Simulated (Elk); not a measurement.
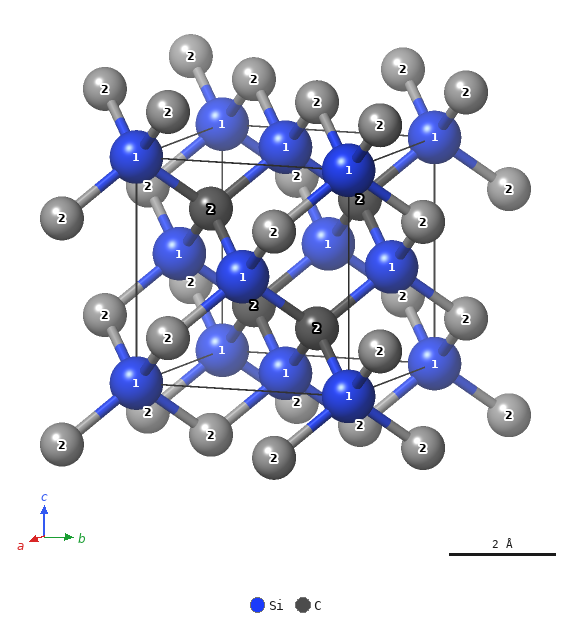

The structure (ball-and-stick view of the cell 4 times as large as that of the calculation, set on its symmetry axes, seen slightly off an axis; neighbours outside the cell are drawn fainter; atoms are numbered from 1 in the order of the input). Near neighbours in the crystal (not all of them lie inside the picture): Si has 4 C at 1.88 Å; C has 4 Si at 1.88 Å.

# Run report: SiC, field-gradient calculation (part 1 of 2)

The run: field-gradient calculation of SiC (2 atoms in the cell). Method and program: DFT, PBE, all-electron APW+lo, Dirac cores, scalar-relativistic bands, no spin polarisation (Elk 11.2.3 (patched build)).

The structure derives from an entry of the Crystallography Open Database. The run did not end well. It belongs to a series of runs on one base structure; here: linear mixing, beta0 = 0.05.

### Standard output
```
┌─────────────────────────────────┐
│ Elk code version 11.2.3 started │
└─────────────────────────────────┘

┌──────────────────┐
│ Current task : 0 │
└──────────────────┘

Warning(linengy): could not find 1 linearisation energies in s.c. loop 1

Warning(linengy): could not find 1 linearisation energies in s.c. loop 2

Warning(linengy): could not find 1 linearisation energies in s.c. loop 3

Warning(linengy): could not find 1 linearisation energies in s.c. loop 4

Warning(linengy): could not find 1 linearisation energies in s.c. loop 5

Warning(linengy): could not find 1 linearisation energies in s.c. loop 6

Warning(linengy): could not find 1 linearisation energies in s.c. loop 7

Warning(linengy): could not find 1 linearisation energies in s.c. loop 8

Warning(linengy): could not find 1 linearisation energies in s.c. loop 9

Warning(linengy): could not find 1 linearisation energies in s.c. loop 10

Warning(linengy): could not find 1 linearisation energies in s.c. loop 11

Warning(linengy): could not find 1 linearisation energies in s.c. loop 12

Warning(linengy): could not find 1 linearisation energies in s.c. loop 13

Warning(linengy): could not find 1 linearisation energies in s.c. loop 14

Warning(linengy): could not find 1 linearisation energies in s.c. loop 15

Warning(linengy): could not find 1 linearisation energies in s.c. loop 16

Warning(linengy): could not find 1 linearisation energies in s.c. loop 17

Warning(linengy): could not find 1 linearisation energies in s.c. loop 18

Warning(linengy): could not find 1 linearisation energies in s.c. loop 19

Warning(linengy): could not find 1 linearisation energies in s.c. loop 20

Warning(linengy): could not find 1 linearisation energies in s.c. loop 21

Warning(linengy): could not find 1 linearisation energies in s.c. loop 22

Warning(linengy): could not find 1 linearisation energies in s.c. loop 23

Warning(linengy): could not find 1 linearisation energies in s.c. loop 24

Warning(linengy): could not find 1 linearisation energies in s.c. loop 25

Warning(linengy): could not find 1 linearisation energies in s.c. loop 26

Warning(linengy): could not find 1 linearisation energies in s.c. loop 27

Warning(linengy): could not find 1 linearisation energies in s.c. loop 28

Warning(linengy): could not find 1 linearisation energies in s.c. loop 29

Warning(linengy): could not find 1 linearisation energies in s.c. loop 30

Warning(linengy): could not find 1 linearisation energies in s.c. loop 31

Warning(linengy): could not find 1 linearisation energies in s.c. loop 32

Warning(linengy): could not find 1 linearisation energies in s.c. loop 33

Warning(linengy): could not find 1 linearisation energies in s.c. loop 34

Warning(linengy): could not find 1 linearisation energies in s.c. loop 35

Warning(linengy): could not find 1 linearisation energies in s.c. loop 36

Warning(linengy): could not find 1 linearisation energies in s.c. loop 37

Warning(linengy): could not find 1 linearisation energies in s.c. loop 38

Warning(linengy): could not find 1 linearisation energies in s.c. loop 39

Warning(linengy): could not find 1 linearisation energies in s.c. loop 40

Warning(linengy): could not find 1 linearisation energies in s.c. loop 41

Warning(linengy): could not find 1 linearisation energies in s.c. loop 42

Warning(linengy): could not find 1 linearisation energies in s.c. loop 43

Warning(linengy): could not find 1 linearisation energies in s.c. loop 44

Warning(linengy): could not find 1 linearisation energies in s.c. loop 45

Warning(linengy): could not find 1 linearisation energies in s.c. loop 46

Warning(linengy): could not find 1 linearisation energies in s.c. loop 47

Warning(linengy): could not find 1 linearisation energies in s.c. loop 48

Warning(linengy): could not find 1 linearisation energies in s.c. loop 49

Warning(linengy): could not find 1 linearisation energies in s.c. loop 50

Warning(linengy): could not find 1 linearisation energies in s.c. loop 51

Warning(linengy): could not find 1 linearisation energies in s.c. loop 52

Warning(linengy): could not find 1 linearisation energies in s.c. loop 53

Warning(linengy): could not find 1 linearisation energies in s.c. loop 54

Warning(linengy): could not find 1 linearisation energies in s.c. loop 55

Warning(linengy): could not find 1 linearisation energies in s.c. loop 56

Warning(linengy): could not find 1 linearisation energies in s.c. loop 57

Warning(linengy): could not find 1 linearisation energies in s.c. loop 58

Warning(linengy): could not find 1 linearisation energies in s.c. loop 59

Warning(gndstate): failed to reach self-consistency after 60 loops

Warning(linengy): could not find 1 linearisation energies in s.c. loop 60

Warning(gndstate): core states of species 1 leak from the muffin-tin :   0.1136346505E-01

Warning(wrtlin): forces by the species files' one radial function for each l
 from d on can be 45 meV/Angstrom off; nxlo 2 with lorbcnd mends it

Warning(gndstate): forces or DFT+U at lmaxo under 8 : 7
 silicon's forces are 2 per cent off at 6: type lmaxo 8 and lmaxapw 10

Warning(gndstate): forces can be off the total's slope: 2 to 8 per cent in diamond at rgkmax 7
 and under, 4e-4 Ha/bohr in iron by PBE: check them with a larger rgkmax

┌────────────────────┐
│ Current task : 110 │
└────────────────────┘

Warning(linengy): could not find 1 linearisation energies in s.c. loop 1

Info(mossbauer):
 Mossbauer parameters written to MOSSBAUER.OUT

┌────────────────────┐
│ Current task : 115 │
└────────────────────┘

Info(writeefg): electric field gradient written to EFG.OUT

┌──────────────────┐
│ Elk code stopped │
└──────────────────┘
```

### INFO.OUT (set-up, first and last loops)
```
┌─────────────────────────┐
│ Elk code version 11.2.3 │
└─────────────────────────┘

All units are atomic (Hartree, Bohr, etc.)

┌─────────────────────────────────────────────────┐
│ Ground-state run starting from atomic densities │
└─────────────────────────────────────────────────┘

Lattice vectors :
   0.000000000       4.108264595       4.108264595
   4.108264595       0.000000000       4.108264595
   4.108264595       4.108264595       0.000000000

Reciprocal lattice vectors :
 -0.7647006616      0.7647006616      0.7647006616
  0.7647006616     -0.7647006616      0.7647006616
  0.7647006616      0.7647006616     -0.7647006616

Unit cell volume      :    138.6772484
Brillouin zone volume :    1.788687158

Muffin-tin inner radius fraction :   0.1000000000E-01

Nuclei treated as point charges

Species : 1 (Si)
 parameters loaded from : Si.in
 name : silicon
 nuclear charge    :   -14.00000000
 electronic charge :    14.00000000
 atomic mass :    51196.73458
 muffin-tin radius :    1.780000000
 number of radial points in muffin-tin :    797
 inner part over the whole radius :   0.9483243074E-02
 number on inner part of muffin-tin    :    561
 approximate nuclear radius :   0.5963282101E-04
 number of mesh points to nuclear radius :    275
 atomic positions (lattice), magnetic fields (Cartesian) :
  1 :   0.00000000  0.00000000  0.00000000    0.00000000  0.00000000  0.00000000

Species : 2 (C)
 parameters loaded from : C.in
 name : carbon
 nuclear charge    :   -6.000000000
 electronic charge :    6.000000000
 atomic mass :    21894.16674
 muffin-tin radius :    1.460000000
 number of radial points in muffin-tin :    597
 inner part over the whole radius :   0.9479686182E-02
 number on inner part of muffin-tin    :    413
 approximate nuclear radius :   0.4747601631E-04
 number of mesh points to nuclear radius :    189
 atomic positions (lattice), magnetic fields (Cartesian) :
  1 :   0.75000000  0.75000000  0.75000000    0.00000000  0.00000000  0.00000000

Total number of atoms per unit cell :    2
Total muffin-tin volume :    36.65982273
 ratio of muffin-tin to unit cell volume :   0.2643535485

Spin treatment :
 spin-unpolarised

Number of Bravais lattice symmetries :   48
Number of crystal symmetries         :   24
Crystal has no inversion symmetry
Complex Hermitian eigensolver will be used

k-point grid :     13    13    13
k-point offset :    0.000000000       0.000000000       0.000000000
k-point set is reduced with full crystal symmetry group
Total number of k-points :      140

Muffin-tin radius times maximum |G+k| :    8.000000000
 using average radius
Maximum |G+k| for APW functions       :    4.938271605
Maximum (1/2)|G+k|²                   :    12.19326322
Maximum |G| for potential and density :    16.00000000
Constant for pseudocharge density :    7
 order of it for each species :   14  14
 order of it for pair densities of each species (exact exchange by exxq0 0: 15) :   14  10
Radial integration step length :    4

G-vector grid sizes :     30    30    30
Number of G-vectors :     9577

Maximum angular momentum used for
 APW functions            :   10
 outer part of muffin-tin :    7
 inner part of muffin-tin :    3

Total nuclear charge    :   -20.00000000
Total core charge       :    12.00000000
Total valence charge    :    8.000000000
Total excess charge     :    0.000000000
Total electronic charge :    20.00000000

Effective Wigner radius, rₛ :    1.182938601

Number of empty states         :     16
Total number of valence states :     21
Total number of core states    :     12

Third-order local-orbitals added for an l without core states : T
Total number of local-orbitals :     12

Exchange-correlation functional :     20     0     0
 Perdew-Burke-Ernzerhof, Phys. Rev. Lett. 77, 3865 (1996)
 gradient requirement :    1
 generalised gradient approximation (GGA)

Smearing type :    3
 Fermi-Dirac
Smearing width :   0.3000000000E-02
Effective electronic temperature (K) :    947.3250744

Mixing type :    0
 Linear mixing

Kohn-Sham potential initialised from atomic data

┌──────────────────────────────┐
│ Self-consistent loop started │
└──────────────────────────────┘

┌─────────────────┐
│ Loop number : 1 │
└─────────────────┘

Energies :
 Fermi                       :     0.22881005798375
 sum of occupied eigenvalues :     -176.72566776913
 electron kinetic            :      328.88333317201
 core electron kinetic       :      317.32410324787
 Coulomb                     :     -630.96189468354
 Coulomb potential           :     -469.83846894470
 nuclear-nuclear             :     -72.926975608903
 electron-nuclear            :     -647.91282266467
 Hartree                     :      89.877903590031
 Madelung                    :     -396.04266021119
 xc potential                :     -35.770531996433
 exchange                    :     -25.752664477052
 correlation                 :    -0.76298034785559
 electron entropic           :    -0.64747917397493E-11
 total energy                :     -328.59420633645

Density of states at Fermi energy :   0.3333483309E-07
 (states/Hartree/unit cell)

Estimated indirect band gap :   0.1383013660
 from k-point 1 to k-point 64
Estimated direct band gap   :   0.2300791286
 at k-point 64

Charges :
 core                        :    12.00000000
 valence                     :    8.000000000
 interstitial                :    3.986891079
 muffin-tins (core leakage)
  species : 1 (Si)
   atom 1                    :    11.12591427     (  0.1183785591E-01)
  species : 2 (C)
   atom 1                    :    4.887194653     (  0.6934971259E-04)
 total in muffin-tins        :    16.01310892
 total calculated charge     :    19.98798791
 total charge                :    20.00000000
 error                       :   0.1201209101E-01

┌─────────────────┐
│ Loop number : 2 │
└─────────────────┘
```

Cost: the Elk run behind this (2 atoms in its input) lasted 7 min of wall time on one thread (processor not recorded).
